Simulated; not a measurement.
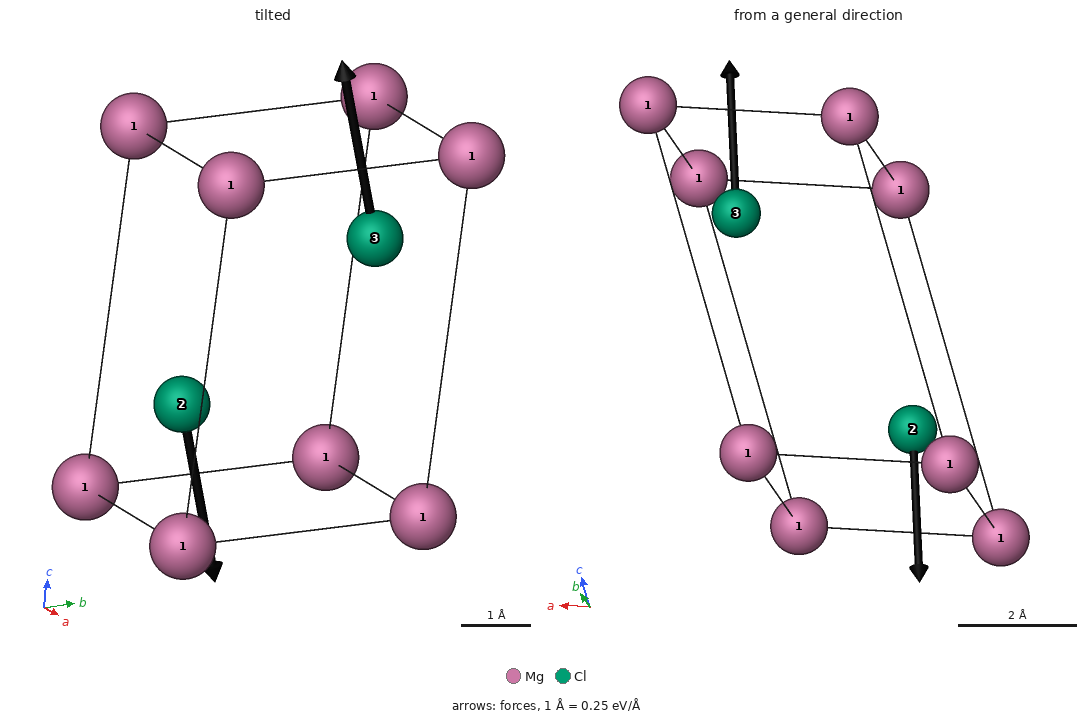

Shown here is a spheres-only view of the crystal, taken slightly off an axis and from a general direction. The cell (the run's own, in a reduced setting) is outlined; an atom on or near a face, edge or corner is repeated at each equivalent position. The arrows are the computed forces on the atoms.

System: MgCl₂. The calculation: DFT PBE+D3(BJ), scalar-relativistic, plane waves, PAW, with a plane-wave cutoff of 420 eV, k-points about 0.23 Å⁻¹ apart, Gaussian smearing of 0.05 eV, no spin polarisation.

Q: Would an optimiser stop at this geometry?

A: No. The atoms still feel forces of up to about 0.61 eV/Å, far above a usual threshold of 0.01 to 0.03 eV/Å.

Q: Where does the largest force act?

A: Cl2 and Cl3, about 0.61 eV/Å.

The model was built from a structure as deposited in the Crystallography Open Database. The cell was then strained or its atoms displaced on purpose. It was run through an electronic-structure code as a DFT input.

Run time: the PBE+D3(BJ) single point behind this (3 atoms in its input) took 22 s on one thread (processor not recorded). Launch command: `dft run input.yaml --threads 1 --pin off --max-ram 1228MiB --backend cpu --events-out ev --progress --plain --runs-dir out`. The program was a development build.
